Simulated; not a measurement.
Run report: OsO$_{2}$, geometry relaxation (part 1 of 2)

System: OsO$_{2}$ (P4₂/mnm, 6 atoms in the cell).
Method: DFT PBE, scalar-relativistic, plane waves, PAW, spin-polarised.

The structure derives from an entry of the Crystallography Open Database.

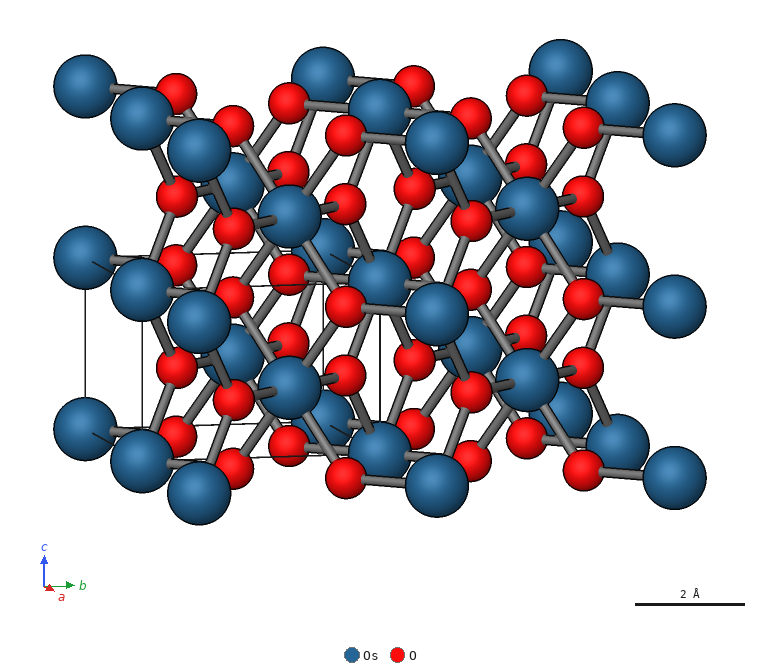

The structure as given in the input (ball-and-stick view of the cell of the calculation, repeated 2 × 2 × 2, seen slightly off an axis). An atom can appear more than once, as a periodic image.

Input file:
```yaml
crystal:
  lattice:
    - [4.5152512726, 0.0, 0.0]
    - [0.0, 4.5152512726, 0.0]
    - [0.0, 0.0, 3.1944778186]
  atoms:
    - { symbol: Os, position: [0.0, 0.0, 0.0], spin: 2.0 }
    - { symbol: Os, position: [0.5, 0.5, 0.5], spin: 2.0 }
    - { symbol: O, position: [0.3081, 0.3081, 0.0] }
    - { symbol: O, position: [0.1919, 0.8081, 0.5] }
    - { symbol: O, position: [0.6919, 0.6919, 0.0] }
    - { symbol: O, position: [0.8081, 0.1919, 0.5] }
basis:
  ecutwfc: 420
  ecutrho_ratio: 4
kpoints:
  mp_grid: { grid: [4, 4, 6] }
hamiltonian:
  xc: pbe
scf:
  occupations: { method: gaussian, width: 0.05 }
output:
  forces: true
  stress: true
  eigenvalues: true
  populations: true
magnetization:
  spin_polarized: true
relax:
  f_tol: 0.03
  max_steps: 60
  cell: { stress_tol: 0.3 }
```

Machine: 4 threads of Arm Neoverse V2, 24 GiB of memory available, shared host.

Command:
```bash
dft run input.yaml --threads 4 --pin off --max-ram 7168MiB --backend cpu --events-out ev --progress --plain --runs-dir out
```

Log:
```
Engine: dft, aarch64-unknown-linux-gnu
Pseudopotentials: kind: paw
Pseudopotential: Os, paw, valence charge 16, recommended cutoff 420 eV (normal), Os.paw
Pseudopotential: O, paw, valence charge 6, recommended cutoff 420 eV (normal), O.paw
Functional definition: PBE
  parameter kappa = 0.804
  parameter beta = 0.06672455060314922
  exchange = pbe_x(kappa = kappa, mu = beta*pi^2/3)
  correlation = pbe_c(beta = beta)
Crystal: 6 atoms, lattice volume = 65.127 Å³
Basis set: ecut = 420 eV, 1243 PW (Γ), exchange–correlation on 64×64×48 points (8 copies of the dense FFT grid, shifted against one another)
Bands: 36, of which v1, the nominal top of the filled ones, is band 28 counted from 1 (27 counted from 0)
Symmetry: 16 space group operations
Space group: P42/mnm (ITA 136), of the structure as read, at distance tolerance 4.0e-5 Å
Magnetic group: BNS 136.495 (UNI 1155), of the structure as read, at distance tolerance 4.0e-5 Å
k-points: 24 of 96
Non-local potential: Os, projectors of the file, l = 0: 3, l = 1: 2, l = 2: 2, l = 3: 1
Non-local potential: O, projectors of the file, l = 0: 2, l = 1: 2, l = 2: 1
PAW form: soft (Blöchl's): semilocal exchange-correlation on the pseudo side does not see the compensation charge
PAW one-centre angular grid: Os, 590 points (default); XC on 64 Gauss nodes
PAW one-centre angular grid: O, 110 points (default); XC on 64 Gauss nodes
Initial density: superposition of atomic densities (chi_scale 0.1, normalization cell, long waves kept (reshape's long-wave potential 0.00 eV rms))
Starting moments: Σ|m| = 4 μB on 2 of 6 sites
Initial wavefunctions: pseudopotential atomic-orbital guess
Functional: x = pbe(κ = 0.804, μ = 0.2195149727645171), c = pbe(β = 0.06672455060314922)
iter 1 solved again at ethr=2.32e-3 eV; its pass at ethr=3.10e-3 eV (dr2=1.30e0 eV) is discarded
SCF iter   1: F=—  HF=-25032.861046 eV  |F-HF|=—  |Δ(HF+E_count)|=         —  Δρ=4.85e-2 (↑4.85e-2 ↓3.56e-2)  dr2=1.30e0  dr2_m=2.93e-1  M=2.593 μB ∫|m|=2.725 μB  β_m=0.30  ethr=2.32e-3  ⟨swp⟩=1.0  Hψ=8394  notcnv=0
Mixer restart at iter 1: flushing history
preconditioner: auto → Kerker (q_TF=auto, 2.660 Å⁻¹)  [metal: Δε(μ)=0.009 eV  Ē_g=12.093 eV  σ=0.050 eV  W_gap=0.10  n_scr=18 (ndim 8)  ℏωp=29.1 eV  f_vac=0.000  D(μ)=8.80/eV (n_scr^D=136)]
spin=Collinear: Kerker preconditioning applied to the charge; magnetization (m = ρ↑ − ρ↓) channel mixes plain (no charge-response kernel on spin).
SCF iter   2: F=—  HF=-25033.104271 eV  |F-HF|=—  |Δ(HF+E_count)|=   2.43e-1  Δρ=3.41e-2 (↑3.41e-2 ↓3.04e-2)  dr2=6.89e-1  dr2_m=2.03e-1  M=2.323 μB ∫|m|=2.443 μB  β_m=0.65  ethr=2.32e-3  ⟨swp⟩=1.9  Hψ=1953  notcnv=0
SCF iter   3: F=—  HF=-25033.887439 eV  |F-HF|=—  |Δ(HF+E_count)|=   7.83e-1  Δρ=1.57e-2 (↑1.15e-2 ↓1.57e-2)  dr2=1.10e-1  dr2_m=7.82e-2  M=1.474 μB ∫|m|=1.544 μB  β_m=0.82  ethr=1.23e-3  ⟨swp⟩=2.7  Hψ=3052  notcnv=0
SCF iter   4: F=—  HF=-25034.315618 eV  |F-HF|=—  |Δ(HF+E_count)|=         —  Δρ=1.61e-2 (↑1.61e-2 ↓1.61e-2)  dr2=4.53e-2  dr2_m=1.39e-1  M=0.315 μB ∫|m|=0.343 μB  β_m=0.82  ethr=1.96e-4  ⟨swp⟩=2.8  Hψ=3586  notcnv=0  defer=82
Mixer restart at iter 4: flushing history
SCF iter   5: F=—  HF=-25034.306733 eV  |F-HF|=—  |Δ(HF+E_count)|=   8.88e-3  Δρ=6.00e-3 (↑6.00e-3 ↓5.67e-3)  dr2=9.91e-3  dr2_m=1.76e-2  M=0.165 μB ∫|m|=0.176 μB  β_m=0.91  ethr=8.09e-5  ⟨swp⟩=2.3  Hψ=2990  notcnv=0  defer=82
SCF iter   6: F=—  HF=-25034.308414 eV  |F-HF|=—  |Δ(HF+E_count)|=   1.68e-3  Δρ=1.82e-3 (↑1.82e-3 ↓1.78e-3)  dr2=4.79e-3  dr2_m=4.36e-4  M=0.066 μB ∫|m|=0.068 μB  β_m=0.80  ethr=1.77e-5  ⟨swp⟩=2.0  Hψ=3342  notcnv=0  defer=82
SCF iter   7: F=—  HF=-25034.307940 eV  |F-HF|=—  |Δ(HF+E_count)|=   4.74e-4  Δρ=6.72e-4 (↑5.57e-4 ↓6.72e-4)  dr2=4.12e-4  dr2_m=1.50e-4  M=0.044 μB ∫|m|=0.045 μB  β_m=0.90  ethr=8.55e-6  ⟨swp⟩=2.2  Hψ=2711  notcnv=0  defer=82
SCF iter   8: F=—  HF=-25034.308273 eV  |F-HF|=—  |Δ(HF+E_count)|=   3.33e-4  Δρ=1.92e-4 (↑1.88e-4 ↓1.92e-4)  dr2=3.37e-5  dr2_m=1.54e-5  M=0.015 μB ∫|m|=0.016 μB  β_m=0.95  ethr=7.35e-7  ⟨swp⟩=2.0  Hψ=3009  notcnv=0  defer=82
SCF iter   9: F=—  HF=-25034.308206 eV  |F-HF|=—  |Δ(HF+E_count)|=   6.64e-5  Δρ=6.14e-5 (↑6.14e-5 ↓4.87e-5)  dr2=1.08e-6  dr2_m=1.45e-6  M=0.004 μB ∫|m|=0.004 μB  β_m=0.98  ethr=6.02e-8  ⟨swp⟩=2.0  Hψ=2981  notcnv=0  defer=82
SCF iter  10: F=—  HF=-25034.308209 eV  |F-HF|=—  |Δ(HF+E_count)|=   2.82e-6  Δρ=1.62e-5 (↑1.62e-5 ↓1.25e-5)  dr2=5.41e-8  dr2_m=1.06e-7  M=0.001 μB ∫|m|=0.001 μB  β_m=0.99  ethr=1.93e-9  ⟨swp⟩=2.0  Hψ=3086  notcnv=0  defer=82
SCF iter  11: F=—  HF=-25034.308209 eV  |F-HF|=—  |Δ(HF+E_count)|=   1.02e-7  Δρ=7.47e-6 (↑6.08e-6 ↓7.47e-6)  dr2=6.96e-9  dr2_m=2.59e-8  M=0.001 μB ∫|m|=0.001 μB  β_m=0.99  ethr=9.66e-11  ⟨swp⟩=2.0  Hψ=3078  notcnv=0  defer=82
SCF iter  12: F=—  HF=-25034.308209 eV  |F-HF|=—  |Δ(HF+E_count)|=   1.67e-8  Δρ=1.62e-6 (↑1.57e-6 ↓1.62e-6)  dr2=1.09e-9  dr2_m=1.23e-9  M=0.000 μB ∫|m|=0.000 μB  β_m=1.00  ethr=1.24e-11  ⟨swp⟩=2.0  Hψ=3088  notcnv=0  defer=82
SCF iter  13: F=—  HF=-25034.308209 eV  |F-HF|=—  |Δ(HF+E_count)|=   1.46e-9  Δρ=3.66e-7 (↑3.66e-7 ↓3.24e-7)  dr2=6.73e-11  dr2_m=4.94e-11  M=0.000 μB ∫|m|=0.000 μB  β_m=1.00  ethr=1.94e-12  ⟨swp⟩=2.0  Hψ=3079  notcnv=0  defer=82
SCF iter  14: F=-25034.308209 eV  HF=-25034.308209 eV  |F-HF|=7.28e-12  |Δ(HF+E_count)|=  9.46e-11  Δρ=5.34e-8 (↑5.16e-8 ↓5.34e-8)  dr2=5.97e-12  dr2_m=4.05e-14  M=-0.000 μB ∫|m|=0.000 μB  ethr=1.00e-12  ⟨swp⟩=5.7  Hψ=5571  notcnv=0
WARN: the starting moments were not kept: the SCF closed with an absolute magnetisation of 2.7e-7 μB, where they sum to 4 μB in size (2 sites). That is at most 0.1 of that sum. Measured as dr2_m measures the in/out step, that magnetisation stands 8.2e-15 eV from none, at or under the dr2_threshold of 1.0e-7 eV: it is no larger than a step whose dr2_m would equal this threshold. The system may hold no moment; this SCF shows only that its start led to no more than that. To try another start: raise the starting moments (crystal.atoms[].spin, magnetization.per_species, magnetization.initial_magnetization, or on a non-collinear deck that types none of these the spinor_matrix: blocks that start its atoms; where the total moment is fixed, keep their sum and leave initial_magnetization as it is; typed ones take the place of any that the run laid by itself, positive ones on a crystal's lanthanoids without a Hubbard term where scf.initial_density.shell_occupations: [] is typed) or, if the notice of its spin-set hold's release reads "site moments contracting" or "site moments show no strong build", lengthen the hold (scf.mixing.spin_hold: { on: { confirm: 4 } }). Each may lead to a state that holds a moment. A second SCF, from the converged charge density, with the starting moments and any scf.initial_density.shell_occupations laid on it anew, would have followed, and was not run: the deck does not ask for one (magnetization.retry_lost_moments is false, the default). To let it run, set magnetization.retry_lost_moments: true and run the deck again, where that key's refused combinations let it; where memory then withholds it, that run's warning says so.
SCF 1 converged in 14 iterations: F = -25034.308209 eV  dr2 = 5.97e-12
  greatest PAW one-centre occupation: 1.000 electrons in one spin orbital (limit 2), on the Os atom at site 1 (counted from 0), in its partial waves of l = 0
relax step   1: F+E_penalty+E_count = -25034.30820935 eV  Δ(F+E_penalty+E_count) = +0.000e0 eV  max|allowed force component| = 3.230e-2 eV/Å  Δτ_max = 0.0000 Å  P = +0.525 GPa  Ω = 65.127 Å³  (14 SCF iters, dr2 threshold 1.00e-7 eV, accepted)
Crystal: 6 atoms, lattice volume = 65.175 Å³
Basis set: ecut = 420 eV, 1267 PW (Γ), exchange–correlation on 64×64×48 points (8 copies of the dense FFT grid, shifted against one another)
Initial density: handed on by an earlier stage of this run
Starting moments: Σ|m| = 4 μB on 2 of 6 sites; this step starts from the density that it was given
Initial wavefunctions: those handed on with the density
iter 1 solved again at ethr=4.90e-7 eV; its pass at ethr=3.10e-3 eV (dr2=2.74e-4 eV) is discarded
SCF iter   1: F=—  HF=-25034.309182 eV  |F-HF|=—  |Δ(HF+E_count)|=         —  Δρ=7.34e-4 (↑5.37e-4 ↓7.34e-4)  dr2=3.77e-4  dr2_m=3.41e-5  M=-0.005 μB ∫|m|=0.008 μB  β_m=0.65  ethr=4.90e-7  ⟨swp⟩=3.1  Hψ=8122  notcnv=0
preconditioner: auto → Kerker (q_TF=auto, 2.385 Å⁻¹)  [metal: Δε(μ)=0.022 eV  Ē_g=12.032 eV  σ=0.050 eV  W_gap=0.24  n_scr=10 (ndim 8)  ℏωp=29.1 eV  f_vac=0.022  D(μ)=4.22/eV (n_scr^D=46)]
spin=Collinear: Kerker preconditioning applied to the charge; magnetization (m = ρ↑ − ρ↓) channel mixes plain (no charge-response kernel on spin).
SCF iter   2: F=—  HF=-25034.309298 eV  |F-HF|=—  |Δ(HF+E_count)|=   1.17e-4  Δρ=3.35e-4 (↑2.26e-4 ↓3.35e-4)  dr2=8.37e-5  dr2_m=8.55e-6  M=-0.004 μB ∫|m|=0.005 μB  β_m=0.60  ethr=4.90e-7  ⟨swp⟩=2.1  Hψ=2470  notcnv=0
SCF iter   3: F=—  HF=-25034.309380 eV  |F-HF|=—  |Δ(HF+E_count)|=   8.15e-5  Δρ=1.51e-4 (↑9.54e-5 ↓1.51e-4)  dr2=2.50e-5  dr2_m=2.21e-6  M=-0.004 μB ∫|m|=0.004 μB  β_m=0.80  ethr=1.50e-7  ⟨swp⟩=2.3  Hψ=2545  notcnv=0
SCF iter   4: F=—  HF=-25034.309411 eV  |F-HF|=—  |Δ(HF+E_count)|=   3.07e-5  Δρ=4.38e-5 (↑3.38e-5 ↓4.38e-5)  dr2=3.85e-6  dr2_m=2.66e-7  M=-0.002 μB ∫|m|=0.002 μB  β_m=0.90  ethr=4.46e-8  ⟨swp⟩=2.1  Hψ=2699  notcnv=0
SCF iter   5: F=—  HF=-25034.309410 eV  |F-HF|=—  |Δ(HF+E_count)|=   1.60e-7  Δρ=1.28e-5 (↑1.27e-5 ↓1.28e-5)  dr2=1.56e-7  dr2_m=5.62e-8  M=-0.001 μB ∫|m|=0.001 μB  β_m=0.95  ethr=6.88e-9  ⟨swp⟩=2.0  Hψ=2655  notcnv=0
iter 6 did not close the SCF: its close was put off for a magnetic moment that had not settled (scf_convergence_deferred on its scf_iter line)
SCF iter   6: F=-25034.309411 eV  HF=-25034.309411 eV  |F-HF|=2.85e-7  |Δ(HF+E_count)|=   4.72e-7  Δρ=1.14e-5 (↑1.14e-5 ↓1.08e-5)  dr2=3.35e-7  dr2_m=7.56e-9  M=-0.001 μB ∫|m|=0.001 μB  β_m=0.97  ethr=2.79e-10  ⟨swp⟩=2.0  Hψ=5061  notcnv=0
iter 7 did not close the SCF: its close was put off for a magnetic moment that had not settled (scf_convergence_deferred on its scf_iter line)
SCF iter   7: F=-25034.309411 eV  HF=-25034.309411 eV  |F-HF|=8.45e-8  |Δ(HF+E_count)|=   2.10e-8  Δρ=5.92e-6 (↑5.90e-6 ↓5.92e-6)  dr2=9.46e-8  dr2_m=1.02e-9  M=-0.000 μB ∫|m|=0.000 μB  β_m=0.99  ethr=2.79e-10  ⟨swp⟩=2.0  Hψ=5119  notcnv=0
SCF iter   8: F=-25034.309411 eV  HF=-25034.309411 eV  |F-HF|=7.56e-9  |Δ(HF+E_count)|=   1.57e-8  Δρ=1.96e-6 (↑1.82e-6 ↓1.96e-6)  dr2=8.81e-9  dr2_m=2.19e-10  M=-0.000 μB ∫|m|=0.000 μB  ethr=1.69e-10  ⟨swp⟩=1.9  Hψ=3915  notcnv=0
the starting moments were not kept: the SCF closed with an absolute magnetisation of 1.4e-4 μB, where they sum to 4 μB in size (2 sites). That is at most 0.1 of that sum. Measured as dr2_m measures the in/out step, that magnetisation stands 4.3e-9 eV from none, at or under the dr2_threshold of 6.0e-7 eV: it is no larger than a step whose dr2_m would equal this threshold.
SCF 2 converged in 8 iterations: F = -25034.309411 eV  dr2 = 8.81e-9
relax step   2: F+E_penalty+E_count = -25034.30941078 eV  Δ(F+E_penalty+E_count) = -1.201e-3 eV  max|allowed force component| = 2.062e-2 eV/Å  Δτ_max = 0.0027 Å  P = -0.074 GPa  Ω = 65.175 Å³  energy of the carried Pulay correction = -2.218e-4 eV  (8 SCF iters, dr2 threshold 6.00e-7 eV, accepted)
Initial wavefunctions: pseudopotential atomic-orbital guess (no wavefunctions were taken with the density)
iter 1 solved again at ethr=7.31e-8 eV; its pass at ethr=3.10e-3 eV (dr2=4.09e-5 eV) is discarded
```

The PBE cell relaxation behind this (6 atoms in its input) took 6.9 s (wall time) on 4 threads of Arm Neoverse V2. The machine was shared, and the program was a development build.
